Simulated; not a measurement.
# What a change does: geometry relaxation on Ti

System: Ti (P6/mmm, 3 atoms in the cell).
Method of run 1: DFT PBE, scalar-relativistic, plane waves, PAW, no spin polarisation.

The structure derives from a Materials Project entry. Text and figures count atoms from 1; the logs count them from 0 in places.

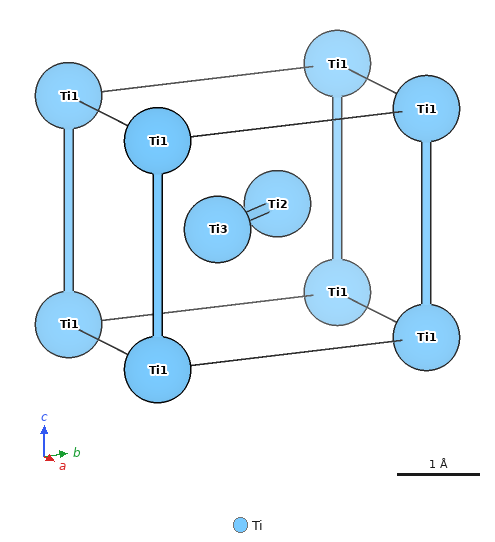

**Figure 1.** The input geometry (ball-and-stick view of the cell of the calculation, seen slightly off an axis; atoms are numbered from 1 in the order of the input).

### Input, run 1
```yaml
crystal:
  lattice:
    - [4.5673748306, 0.0, 0.0]
    - [-2.2836874153, 3.9554626319, 0.0]
    - [0.0, 0.0, 2.82624427]
  atoms:
    - { symbol: Ti, position: [0.0, 0.0, 0.0] }
    - { symbol: Ti, position: [0.33333333, 0.66666667, 0.5] }
    - { symbol: Ti, position: [0.66666667, 0.33333333, 0.5] }
basis:
  ecutwfc: 420
kpoints:
  mp_grid: { grid: [12, 12, 14] }
hamiltonian:
  xc: pbe
scf:
  occupations: { method: gaussian, width: 0.1 }
output:
  forces: true
  stress: true
  eigenvalues: true
relax:
  adjacent_minimum: "off"
  f_tol: 0.005
  max_steps: 80
  cell: { stress_tol: 0.05 }
```

Command:
```bash
dft run input.yaml --threads 4 --pin off --max-ram 8192MiB --backend cpu --events-out ev --progress --plain --runs-dir out
```

Hardware: 4 threads of INTEL XEON PLATINUM @ 2.30GHz (Emerald Rapids), 24 GiB of memory available, shared host.

### Output, shortened to warnings, some set-up lines, iterations and results (run 1)
```
Basis set: ecut = 420 eV, 975 PW (Γ), exchange–correlation on 64×64×40 points (8 copies of the dense FFT grid, shifted against one another)
Symmetry: 24 space group operations
k-points: 152 of 2016
Initial density: superposition of atomic densities (neutral atoms: chi_scale 0, normalization atom), corrected by the library's trained network
[...]
SCF iter   1: F=—  HF=-7499.034838 eV  |F-HF|=—  |Δ(HF+E_count)|=         —  Δρ=1.09e-2  dr2=8.27e-2  ethr=1.77e-3  ⟨swp⟩=3.9  Hψ=11147  notcnv=0
SCF iter   2: F=—  HF=-7499.026977 eV  |F-HF|=—  |Δ(HF+E_count)|=   7.86e-3  Δρ=6.88e-3  dr2=3.86e-2  ethr=2.30e-4  ⟨swp⟩=1.0  Hψ=4561  notcnv=0
SCF iter   3: F=—  HF=-7499.022784 eV  |F-HF|=—  |Δ(HF+E_count)|=   4.19e-3  Δρ=8.77e-4  dr2=7.76e-4  ethr=1.07e-4  ⟨swp⟩=2.0  Hψ=4273  notcnv=0
SCF iter   4: F=—  HF=-7499.022752 eV  |F-HF|=—  |Δ(HF+E_count)|=   3.21e-5  Δρ=2.72e-4  dr2=7.67e-5  ethr=2.16e-6  ⟨swp⟩=2.0  Hψ=4173  notcnv=0
SCF iter   5: F=—  HF=-7499.022688 eV  |F-HF|=—  |Δ(HF+E_count)|=   6.46e-5  Δρ=6.71e-5  dr2=2.82e-6  ethr=2.13e-7  ⟨swp⟩=1.7  Hψ=3527  notcnv=0
[... 25 lines ...]
SCF iter   6: F=-7499.023671 eV  HF=-7499.023671 eV  |F-HF|=0.00e0  |Δ(HF+E_count)|=  1.82e-12  Δρ=1.81e-8  dr2=6.07e-14  ethr=1.00e-12  ⟨swp⟩=1.0  Hψ=3344  notcnv=0
SCF iter   7: F=-7499.023671 eV  HF=-7499.023671 eV  |F-HF|=9.09e-13  |Δ(HF+E_count)|=  9.09e-13  Δρ=2.84e-9  dr2=8.59e-15  ethr=1.00e-12  ⟨swp⟩=1.0  Hψ=3344  notcnv=0
SCF iter   8: F=-7499.023671 eV  HF=-7499.023671 eV  |F-HF|=1.82e-12  |Δ(HF+E_count)|=  9.09e-13  Δρ=5.06e-10  dr2=1.34e-16  ethr=1.00e-12  ⟨swp⟩=2.0  Hψ=9347  notcnv=0
SCF 4 converged in 8 iterations: F = -7499.023671 eV  dr2 = 1.34e-16
relax step   4: F+E_penalty+E_count = -7499.02367078 eV  Δ(F+E_penalty+E_count) = -3.686e-5 eV  max|allowed force component| = 1.727e-16 eV/Å  Δτ_max = 0.0000 Å  P = -0.007 …
basis re-selected at this cell: Δ(F+E_penalty+E_count) = -3.686e-5 eV, ΔP = -0.001 GPa vs the last step (what re-selecting the basis moved, of the pressure what is left beyond the Pulay correction that the steps carried, after the strain that the cell walked since its last selection, with what the …
SCF converged after 8 iterations
Free energy (F): -7499.023671 eV
Harris-Foulkes:  -7499.023671 eV  (|F-HF|=1.82e-12)
Internal energy: -7499.010259 eV  (E = F + TS)
E sigma→0 (E₀):  -7499.016965 eV
Entropy (-TS):   -0.013412 eV (-4.471 meV/atom)
Fermi energy:    13.464176 eV
--- Per-component energies (eV) ---
  E_band       = -466.329091
  E_kinetic    = 817.946588
  E_local      = -2426.922528  (includes V_loc(G=0)·N_el)
  E_nonlocal   = 24.467127
  E_hartree    = 998.724312
  E_xc         = -292.673176
  E_vxc        = -366.186785  (∫ρ·V_xc dr)
  E_paw        = -3143.018855  (= ΣΔE_a)
  E_vpaw       = -513.082486  (= ΣTr[D̂ρ^β])
  E_aug_tail   = 0.000368  (compensation charges beyond the density's cutoff)
  E_ewald      = -3477.534095
  E_smearing   = -0.013412  (= −TS)
  E_closure    = -0.000000  (closes the sum)
  Σ components = -7499.023671   (vs F -7499.023671, Δ=0.00e0)
--- Forces (eV/Å), atoms counted from 1 ---
  atom   1  Ti     0.00000000     0.00000000     0.00000000
  atom   2  Ti    -0.00000000     0.00000000     0.00000000
  atom   3  Ti    -0.00000000    -0.00000000     0.00000000
  max |Σ_I F_I| component: 7.40e-17 eV/Å
--- Stress (GPa, compression-positive) ---
        0.009116       0.000000       0.000000
        0.000000       0.009116       0.000000
        0.000000       0.000000      -0.038061
  P = ⅓ Tr σ = -0.0066 GPa (-0.066 kbar)
--- Relaxed structure (3 steps of the walk, 3 accepted, 1 SCFs on fresh bases) ---
  F+E_penalty+E_count = -7499.02367078 eV   max|allowed force component| = 1.727e-16 eV/Å   (the final SCF, on the basis selected at the relaxed cell)
  cell:  # Å, volume = 51.4391 Å³
    - [4.579536300854858, 0.0, 0.0]
    - [-2.289768150427429, 3.965994774093323, 0.0]
    - [0.0, 0.0, 2.8321726478758515]
  atoms:
    - { symbol: Ti, position: [1.4864607609524464e-35, -5.410042666490659e-36, 0.0] }
    - { symbol: Ti, position: [0.3333333333333333, 0.6666666666666666, 0.49999999999999994] }
[...]
```

The input of run 2 differs as follows (lines with − go, lines with + come):
```diff
+  max_iter: 75
+magnetization:
+  spin_polarized: true
+  initial_magnetization: 40
```

How does run 2 compare with run 1?

The energy is the same within 0.01 meV per atom. With spin allowed, the absolute moment of the cell comes to 0.00 μB. The SCF takes 43 iterations over all geometry steps against 27. On the same kind of shared host run 2 took about 5.1 times as long. The two runs start from different initial densities, which also moves the count.

### Output, shortened to warnings, some set-up lines, iterations and results (run 2)
```
Warning: where an SCF of this run starts from atoms to list the orders of its open shells, Ti (sites 0, 1, 2, from 0) starts with 2.00 μB on its 3d shell, in the place of the 13.33 μB that the deck gives it: its open shells can hold no more by Hund's first rule. To start from spheres of the given moment, type scf.initial_density.shell_occupations: []
WARN: the starting moments were not kept: the SCF closed with an absolute magnetisation of 2.9e-6 μB, where they sum to 40 μB in size (3 sites). That is at most 0.1 of that sum. Measured as dr2_m measures the in/out step, that magnetisation stands 7.5e-13 eV from none, at or under the dr2_threshold of 1.0e-7 eV: it is no larger than a step whose dr2_m would equal this threshold. The system may …
Basis set: ecut = 420 eV, 975 PW (Γ), exchange–correlation on 64×64×40 points (8 copies of the dense FFT grid, shifted against one another)
Symmetry: 24 space group operations
k-points: 152 of 2016
Initial density: superposition of atomic densities (chi_scale 0.1, normalization cell)
[...]
SCF iter   1: F=—  HF=-7497.078806 eV  |F-HF|=—  |Δ(HF+E_count)|=         —  Δρ=8.39e-2 (↑8.39e-2 ↓3.84e-2)  dr2=1.63e0  dr2_m=1.65e0  M=3.492 μB ∫|m|=3.492 μB  β_m=0.30  …
SCF iter   2: F=—  HF=-7497.178461 eV  |F-HF|=—  |Δ(HF+E_count)|=   9.97e-2  Δρ=6.04e-2 (↑6.04e-2 ↓3.37e-2)  dr2=6.85e-1  dr2_m=9.83e-1  M=3.157 μB ∫|m|=3.157 μB  β_m=0.65  …
SCF iter   3: F=—  HF=-7498.512263 eV  |F-HF|=—  |Δ(HF+E_count)|=    1.33e0  Δρ=2.06e-2 (↑2.06e-2 ↓1.68e-2)  dr2=6.00e-2  dr2_m=1.55e-1  M=1.611 μB ∫|m|=1.612 μB  β_m=0.76  …
SCF iter   4: F=—  HF=-7499.046504 eV  |F-HF|=—  |Δ(HF+E_count)|=         —  Δρ=2.22e-2 (↑2.22e-2 ↓1.76e-2)  dr2=5.25e-1  dr2_m=1.24e-1  M=0.234 μB ∫|m|=0.324 μB  β_m=0.76  …
SCF iter   5: F=—  HF=-7499.176136 eV  |F-HF|=—  |Δ(HF+E_count)|=   1.30e-1  Δρ=2.82e-2 (↑2.82e-2 ↓2.72e-2)  dr2=2.93e0  dr2_m=1.57e-2  M=0.130 μB ∫|m|=0.226 μB  β_m=0.40  …
[... 41 lines ...]
SCF iter   4: F=—  HF=-7499.023671 eV  |F-HF|=—  |Δ(HF+E_count)|=   6.04e-8  Δρ=1.93e-7 (↑1.85e-7 ↓1.93e-7)  dr2=3.43e-11  dr2_m=8.47e-12  M=-0.000 μB ∫|m|=0.000 μB  β_m=0.78 …
SCF iter   5: F=—  HF=-7499.023671 eV  |F-HF|=—  |Δ(HF+E_count)|=  2.56e-10  Δρ=1.42e-7 (↑4.22e-8 ↓1.42e-7)  dr2=1.92e-11  dr2_m=2.34e-12  M=-0.000 μB ∫|m|=0.000 μB  β_m=0.71 …
SCF iter   6: F=-7499.023671 eV  HF=-7499.023671 eV  |F-HF|=2.73e-12  |Δ(HF+E_count)|=  3.09e-11  Δρ=4.58e-8 (↑4.58e-8 ↓3.05e-8)  dr2=2.03e-12  dr2_m=2.35e-13  M=-0.000 μB …
SCF 4 converged in 6 iterations: F = -7499.023671 eV  dr2 = 2.03e-12
relax step   4: F+E_penalty+E_count = -7499.02367078 eV  Δ(F+E_penalty+E_count) = -3.687e-5 eV  max|allowed force component| = 2.961e-16 eV/Å  Δτ_max = 0.0000 Å  P = -0.007 …
basis re-selected at this cell: Δ(F+E_penalty+E_count) = -3.687e-5 eV, ΔP = -0.001 GPa vs the last step (what re-selecting the basis moved, of the pressure what is left beyond the Pulay correction that the steps carried, after the strain that the cell walked since its last selection, with what the …
SCF converged after 6 iterations
Magnetization: -0.0000 μB (18.0000 up, 18.0000 down)
Absolute magnetization: 0.0000 μB (∫|ρ↑−ρ↓|, with the PAW one-centre terms)
Spin contamination: 0.0000 ħ² per cell (⟨S²⟩ above its minimum at these occupations)
Per-site moments (μB) at R_I (Å): [(2.457383223839583e-6, 1.1682711017629064), (-1.524023549742205e-6, 1.0906483618304268), (-1.5240235496169745e-6, 1.0906483618304268)]
Free energy (F): -7499.023671 eV
Harris-Foulkes:  -7499.023671 eV  (|F-HF|=2.73e-12)
Internal energy: -7499.010259 eV  (E = F + TS)
E sigma→0 (E₀):  -7499.016965 eV
Entropy (-TS):   -0.013412 eV (-4.471 meV/atom)
Fermi energy:    13.464184 eV
--- Per-component energies (eV) ---
  E_band       = -466.328787
  E_kinetic    = 817.946619
  E_local      = -2426.921722  (includes V_loc(G=0)·N_el)
  E_nonlocal   = 24.467120
  E_hartree    = 998.724033
  E_xc         = -292.673190
  E_vxc        = -366.186803  (∫ρ·V_xc dr)
  E_paw        = -3143.018854  (= ΣΔE_a)
  E_vpaw       = -513.082491  (= ΣTr[D̂ρ^β])
  E_aug_tail   = 0.000368  (compensation charges beyond the density's cutoff)
  E_ewald      = -3477.534633
  E_smearing   = -0.013412  (= −TS)
  E_closure    = 0.000000  (closes the sum)
  Σ components = -7499.023671   (vs F -7499.023671, Δ=0.00e0)
--- Forces (eV/Å), atoms counted from 1 ---
  atom   1  Ti     0.00000000     0.00000000     0.00000000
  atom   2  Ti     0.00000000     0.00000000     0.00000000
  atom   3  Ti    -0.00000000    -0.00000000    -0.00000000
  max |Σ_I F_I| component: 1.04e-30 eV/Å
--- Stress (GPa, compression-positive) ---
        0.009172       0.000000      -0.000000
        0.000000       0.009172       0.000000
       -0.000000       0.000000      -0.038017
  P = ⅓ Tr σ = -0.0066 GPa (-0.066 kbar)
--- Relaxed structure (3 steps of the walk, 3 accepted, 1 SCFs on fresh bases) ---
  F+E_penalty+E_count = -7499.02367078 eV   max|allowed force component| = 2.961e-16 eV/Å   (the final SCF, on the basis selected at the relaxed cell)
  cell:  # Å, volume = 51.4391 Å³
[...]
```

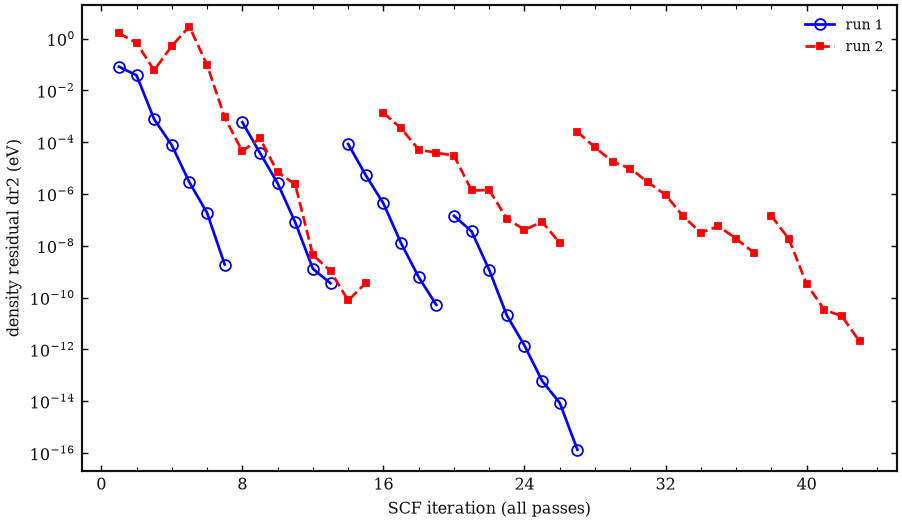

**Figure 2.** Convergence of the two runs: density residual dr2 against the SCF iteration. A break in a curve parts two SCF passes. Run 1 takes 27 iterations in all, and run 2 takes 43.

### The two runs side by side

| quantity | run 1 | run 2 |
| --- | --- | --- |
| outcome | converged | converged |
| free energy per atom (eV) | −2499.6746 | −2499.6746 |
| energy per atom, smearing taken to zero (eV) | −2499.6723 | −2499.6723 |
| gap on the mesh (eV) | 0.00 | 0.00 |
| pressure (GPa) | −0.01 | −0.01 |
| largest force (eV/Å) | 0.000 | 0.000 |
| SCF iterations | 27 | 43 |
| irreducible k-points | 152 | 152 |
| net moment of the cell (μB) | – | 0.00 |
| absolute moment of the cell (μB) | – | 0.00 |
| wall time (shared host) | 6.2 s | 32 s |

For run 2: The input was spoiled on purpose: a spin that needn't suit the system (`magnetization`). It hardly changed the energy here: the run converged to that of the sound run within 1 meV per atom. Warnings: starting moments were lost or changed.
